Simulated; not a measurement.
## Ir: a failed or faulty run and its cure

System: Ir (Fm-3m, 2 atoms in the cell).
Method of run A: DFT, PBE, plane waves, PAW, no spin polarisation.

The structure derives from a Materials Project entry. The run did not end well. Text and figures count atoms from 1; the logs count them from 0 in places.

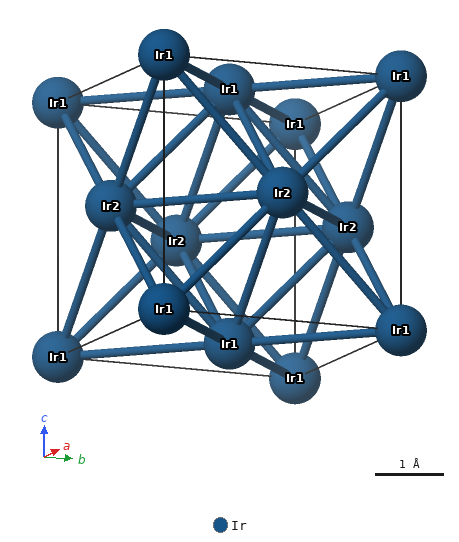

Fig. 1: The structure as given in the input (ball-and-stick view of the cell 2 times as large as that of the calculation, set on its symmetry axes, seen at an oblique angle; atoms are numbered from 1 in the order of the input). Near neighbours in the crystal (not all of them lie inside the picture): Ir has 12 Ir at 2.74 Å.

Input, run A:
```yaml
crystal:
  lattice:
    - [1.93532631, 1.93532631, 0.0]
    - [-1.93532631, 1.93532631, 0.0]
    - [0.0, 0.0, 3.8706526199]
  atoms:
    - { symbol: Ir, position: [0.0, 0.0, 0.0] }
    - { symbol: Ir, position: [0.5, 0.5, 0.5] }
basis:
  ecutwfc: 420
kpoints:
  mp_grid: { grid: [18, 18, 14] }
hamiltonian:
  xc: pbe
scf:
  occupations: { method: gaussian, width: 0.1 }
  max_iter: 1
output:
  forces: true
  eigenvalues: true
  stress: true
```

Launched with:
```bash
dft run input.yaml --threads 1 --pin off --max-ram 2560MiB --backend cpu --events-out ev --progress --plain --runs-dir out
```

Hardware: 1 thread of Intel Xeon @ 2.50GHz (Skylake/Cascade Lake), 64 GiB of memory available, shared host.

Output, shortened to warnings, some set-up lines, iterations and results (run A):
```
Error: did not converge after 1 iterations: dr2 = 6.15e-4 (threshold 1.00e-7), under the density mixer `msr1`, which `scf.mixing.algorithm: auto` chose by the deck's other keys (type `scf.mixing.algorithm: msr1` to keep it); raise `scf.max_iter`, which need not help a stalled SCF, or adjust the mixing (`scf.mixing`) or, under a smearing, its width (`scf.occupations.width`, in either direction: …
Basis set: ecut = 420 eV, 569 PW (Γ), exchange–correlation on 40×40×54 points (8 copies of the dense FFT grid, shifted against one another)
Symmetry: 32 space group operations
k-points: 440 of 4536
Initial density: superposition of atomic densities (neutral atoms: chi_scale 0, normalization atom), corrected by the library's trained network
[...]
SCF iter   1: F=—  HF=-23870.622795 eV  |F-HF|=—  |Δ(HF+E_count)|=         —  Δρ=4.00e-3  dr2=6.15e-4  ethr=1.77e-3  ⟨swp⟩=4.0  Hψ=83008  notcnv=0
preconditioner: auto → none  [metal: Δε(μ)=0.006 eV  Ē_g=7.831 eV  σ=0.100 eV  W_gap=0.03  n_scr=6 (ndim 8)  ℏωp=29.3 eV  f_vac=0.000  D(μ)=1.84/eV (n_scr^D=20)  sad-step TF]
[...]
```

What went wrong, and how is the input to be mended?

Answer. A setting was made wrong on purpose: too few SCF iterations. The cap is below what the field needs. The run did not converge: “did not converge after 1 iterations: dr2 = 6.15e-4 (threshold 1.00e-7), under the density mixer `msr1`, which `scf.mixing.algorithm: auto` chose by the deck's other keys (type `scf.mixing.algorithm: msr1` to keep it) …” Its last values aren't those of a finished run.

A run of the same system that converges differs from this input as follows (lines with − go, lines with + come):
```diff
-  max_iter: 1
```

Output, shortened to warnings, some set-up lines, iterations and results (run B):
```
Basis set: ecut = 420 eV, 569 PW (Γ), exchange–correlation on 40×40×54 points (8 copies of the dense FFT grid, shifted against one another)
Symmetry: 32 space group operations
k-points: 440 of 4536
Initial density: superposition of atomic densities (neutral atoms: chi_scale 0, normalization atom), corrected by the library's trained network
[...]
SCF iter   1: F=—  HF=-23870.621892 eV  |F-HF|=—  |Δ(HF+E_count)|=         —  Δρ=3.99e-3  dr2=6.10e-4  ethr=1.77e-3  ⟨swp⟩=4.5  Hψ=35321  notcnv=0
SCF iter   2: F=—  HF=-23870.624374 eV  |F-HF|=—  |Δ(HF+E_count)|=   2.48e-3  Δρ=2.26e-3  dr2=2.08e-4  ethr=1.80e-6  ⟨swp⟩=2.9  Hψ=20806  notcnv=0
SCF iter   3: F=—  HF=-23870.625095 eV  |F-HF|=—  |Δ(HF+E_count)|=   7.21e-4  Δρ=1.43e-4  dr2=1.92e-6  ethr=6.13e-7  ⟨swp⟩=2.0  Hψ=13088  notcnv=0
SCF iter   4: F=—  HF=-23870.625089 eV  |F-HF|=—  |Δ(HF+E_count)|=   5.43e-6  Δρ=5.80e-5  dr2=2.82e-7  ethr=5.66e-9  ⟨swp⟩=1.5  Hψ=10990  notcnv=0
SCF iter   5: F=-23870.625090 eV  HF=-23870.625090 eV  |F-HF|=4.39e-9  |Δ(HF+E_count)|=   3.00e-7  Δρ=5.48e-6  dr2=6.37e-9  ethr=8.31e-10  ⟨swp⟩=2.5  Hψ=13915  notcnv=0
SCF iter   6: F=-23870.625090 eV  HF=-23870.625090 eV  |F-HF|=3.89e-10  |Δ(HF+E_count)|=   1.97e-9  Δρ=2.71e-6  dr2=1.01e-9  ethr=1.87e-11  ⟨swp⟩=2.5  Hψ=29544  notcnv=0
SCF 1 converged in 6 iterations: F = -23870.625090 eV  dr2 = 1.01e-9
SCF converged after 6 iterations
Free energy (F): -23870.625090 eV
Harris-Foulkes:  -23870.625090 eV  (|F-HF|=3.89e-10)
Internal energy: -23870.615851 eV  (E = F + TS)
E sigma→0 (E₀):  -23870.620470 eV
Entropy (-TS):   -0.009239 eV (-4.619 meV/atom)
Fermi energy:    25.045646 eV
--- Per-component energies (eV) ---
  E_band       = -187.711010
  E_kinetic    = 1244.846650
  E_local      = -2183.381651  (includes V_loc(G=0)·N_el)
  E_nonlocal   = 145.040101
  E_hartree    = 834.573221
  E_xc         = -535.676101
  E_vxc        = -599.848288  (∫ρ·V_xc dr)
  E_paw        = -18446.644728  (= ΣΔE_a)
  E_vpaw       = -463.515163  (= ΣTr[D̂ρ^β])
  E_aug_tail   = 0.000107  (compensation charges beyond the density's cutoff)
  E_ewald      = -4929.373450
  E_smearing   = -0.009239  (= −TS)
  E_closure    = 0.000000  (closes the sum)
  Σ components = -23870.625090   (vs F -23870.625090, Δ=0.00e0)
--- Forces (eV/Å), atoms counted from 1 ---
  atom   1  Ir     0.00000000    -0.00000000     0.00000000
  atom   2  Ir     0.00000000    -0.00000000     0.00000000
  max |Σ_I F_I| component: 9.86e-29 eV/Å
--- Stress (GPa, compression-positive) ---
       -0.052088      -0.000000       0.000000
       -0.000000      -0.052088       0.000000
        0.000000       0.000000       0.054042
  P = ⅓ Tr σ = -0.0167 GPa (-0.167 kbar)
```

The two runs side by side:

| quantity | run A | run B |
| --- | --- | --- |
| outcome | not converged | converged |
| free energy per atom (eV) | – | −11935.3125 |
| gap on the mesh (eV) | – | 0.00 |
| pressure (GPa) | – | −0.02 |
| volume per atom (Å³) | – | 14.50 |
| largest force (eV/Å) | – | 0.000 |
| SCF iterations | – | 6 |
| irreducible k-points | – | 440 |
| plane waves at Γ | – | 569 |
| wall time (shared host) | 5.6 s | 18 s |

Notes on run B: Spin–orbit coupling is left out, which matters for Ir.
